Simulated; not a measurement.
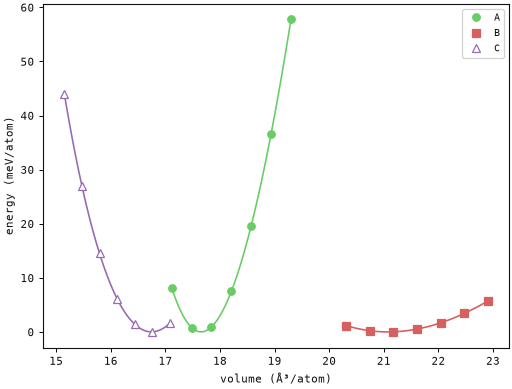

The figure shows the energy against volume, with one curve for each element, for Al, Au and Li (all in space group Im-3m (No. 229)). The labels are replaced by letters.

How it was computed, with an electronic-structure code: plane-wave DFT, no spin polarisation; energies at scaled volumes of the given cell, shape and fractions fixed, counted from the fit's minimum, third-order Birch-Murnaghan fit. Level: PBE0.

- k mesh: 6×6×6
- occupations: Fermi–Dirac
- smearing width: 0.05 eV
- potentials: built-in PAW
- wave cutoff: 420 eV
- density cutoff: 1680 eV

> Which letter stands for which compound?

A: Au; B: Li; C: Al.

Caveats: coarse k mesh; spin-orbit coupling left out, heavy elements (Au).

Run times: 3 timed runs behind this (PBE0 equation of state) took 20 to 57 s of wall time each, on 2 threads of various Arm Neoverse and Intel Xeon processors. The hosts were shared, and the program was a development build.
